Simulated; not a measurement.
ZrSiO

```
CELL_PARAMETERS angstrom
3.25222 0.00000 0.00000
0.00000 3.25222 0.00000
0.00000 0.00000 7.20177
ATOMIC_POSITIONS crystal
Zr 0.50000 0.00000 0.30841
Zr 0.00000 0.50000 0.69159
Si 0.00000 0.00000 0.00000
Si 0.50000 0.50000 0.00000
O 0.50000 0.00000 0.61129
O 0.00000 0.50000 0.38871
```

Space group P4/nmm; a cell that goes back to a database of computed crystals (as listed there, or changed since), not necessarily the ambient phase; computed pressure about 11 GPa in this cell.

Level of theory: Kohn-Sham DFT of a periodic cell, PBE, built-in PAW.

The density is the valence pseudo-density of a PAW calculation; it isn't the true density close to the nuclei.

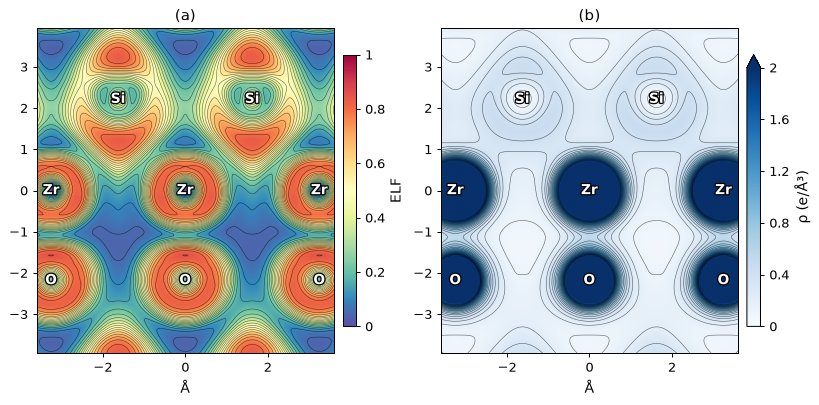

Figure 1. (a) electron localisation function; (b) valence pseudo-density on the (100) plane of the conventional cell.

### Describe what can be read from this map.

The plane passes through Zr, Si and O nuclei.
Zr–O (2.18 Å): ρ is about 0.55 e/Å³ halfway; the ELF peaks at about 0.85 in the valence shell of O, 0.6 Å from its nucleus, and drops to about 0.15 between the two atoms (no shared electron pair shows on this line).
Zr–Si (2.75 Å): the density is about 0.32 e/Å³ at the midpoint; the ELF peaks at about 0.75 in the valence shell of Si, 1.0 Å from its nucleus, and is about 0.40 at the midpoint.
Between the atoms the lowest density in this plane is 0.06 e/Å³.
The features right at Zr lie inside the PAW spheres, where the map follows smoothed inner orbitals and isn't to be read closely.

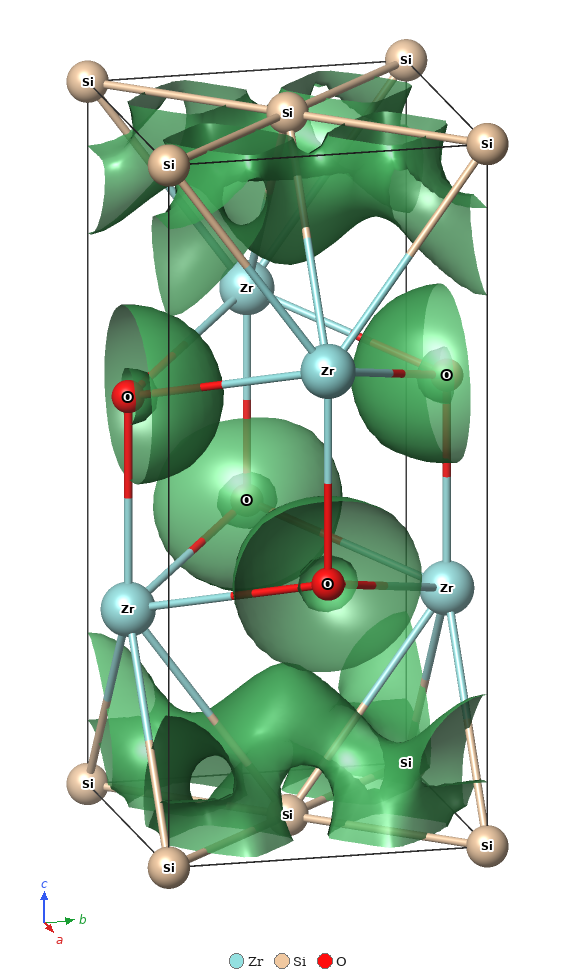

Figure 2. Isosurface of the electron localisation function at 0.6 (green), seen slightly off an axis. Core shells and regions of very low density are left out. Sticks mark near contacts.

### Describe the localisation domains.

At this value the surface marks out two regions wrapped around O (the valence shell of each) and sheets that run through the cell in two directions, counted in one cell of 6 atoms. Any copies at cell faces, edges or corners count once. Along the contacts the grid gives the following. Si–Si (2.30 Å): the ELF peaks at about 0.80 between the atoms.

### Metal or insulator at this level of theory?

It is gapless in this calculation (a metal or semimetal).

Cost: the PBE single point behind this (6 atoms in its input) took 7.5 s (wall time) on 2 threads of Arm Neoverse N1, with a peak memory of 0.39 GiB. The command was `dft run input.yaml --threads 2 --pin off --max-ram 5120MiB --backend cpu --events-out ev --progress --plain --runs-dir out`. The host was shared, so the time is rough. The program was a development build.
